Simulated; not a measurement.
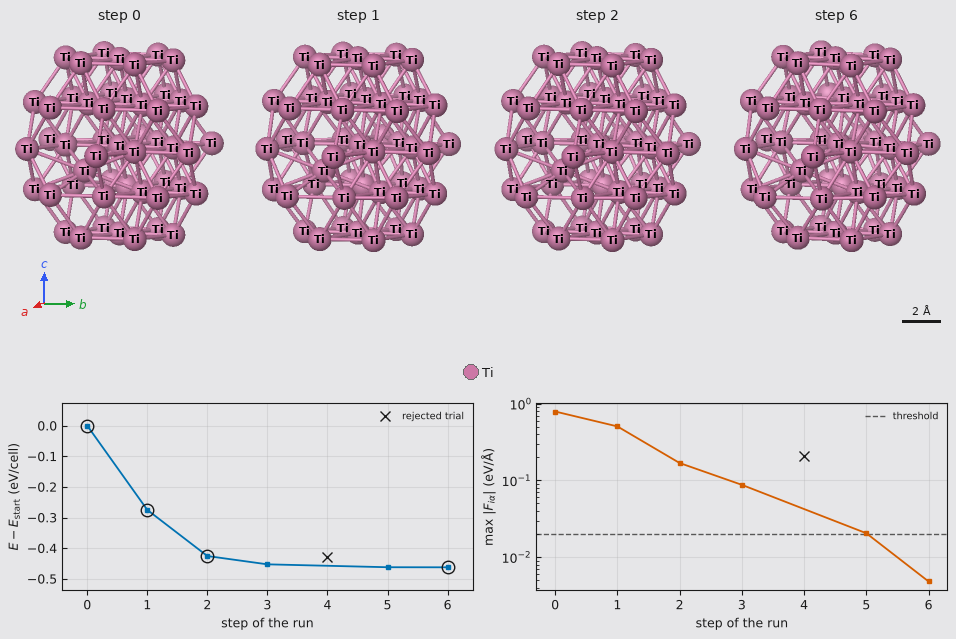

Frames of a relaxation of a defect cell of composition Ti (started half-way along a vacancy jump, in the symmetry of that start), marked on the history of the run. Style: ball-and-stick. Shown: the atoms within 5.8 Å of the atom that moves most (axes of the conventional cell (2 times the calculation's cell) (origin shifted)), slightly off an axis. Lengths and directions refer to the drawn axes.

Computed with an electronic-structure code, DFT PBE, scalar-relativistic, plane waves, PAW. (plane-wave cutoff 420 eV; k-point mesh 3 × 3 × 4; occupations gaussian; smearing width 0.1 eV; no spin polarisation; atoms relaxed in a fixed cell; force threshold 0.02 eV/Å; at most 60 steps)

Describe the path.

The largest moves, 0.18 Å, are those of Ti atoms. The cell doesn't change. Some distances before and after: Ti–Ti 2.528 → 2.704 Å, Ti–Ti 2.938 → 3.111 Å, Ti–Ti 2.878 → 2.740 Å, Ti–Ti 2.938 → 3.075 Å. After 5 accepted moves (6 points after the start) the energy has fallen by 0.463 eV per cell of the calculation. The largest force component goes from 0.79 to 0.0048 eV/Å. The line search rejected the trial step at point 4 of the run, counted from 0. From step 0 to 1: Ti atoms move most (0.15 Å), energy −0.275 eV per cell of the calculation. From step 1 to 2: Ti atoms move most (0.05 Å), energy −0.151 eV per cell of the calculation. From step 2 to 6: Ti atoms move most (0.05 Å), energy −36.8 meV per cell of the calculation.

```csv
step,"E − E(0), meV/atom","largest force component, eV/Å",note
0,0.00,0.7919,
1,-7.86,0.5062,
2,-12.16,0.1687,
3,-12.94,0.0875,
4,-12.26,0.2064,rejected
5,-13.21,0.0205,
6,-13.22,0.0048,
```

The PBE relaxation behind this (35 atoms in its input) took 8.3 min of wall time on 4 threads of Intel Xeon at 2.3 GHz, with a peak memory of 2.1 GiB. Command: `dft run input.yaml --threads 4 --pin off --max-ram 2560MiB --backend cpu --events-out ev --progress --plain --runs-dir out`. The host was shared with other jobs. The program was a development build.
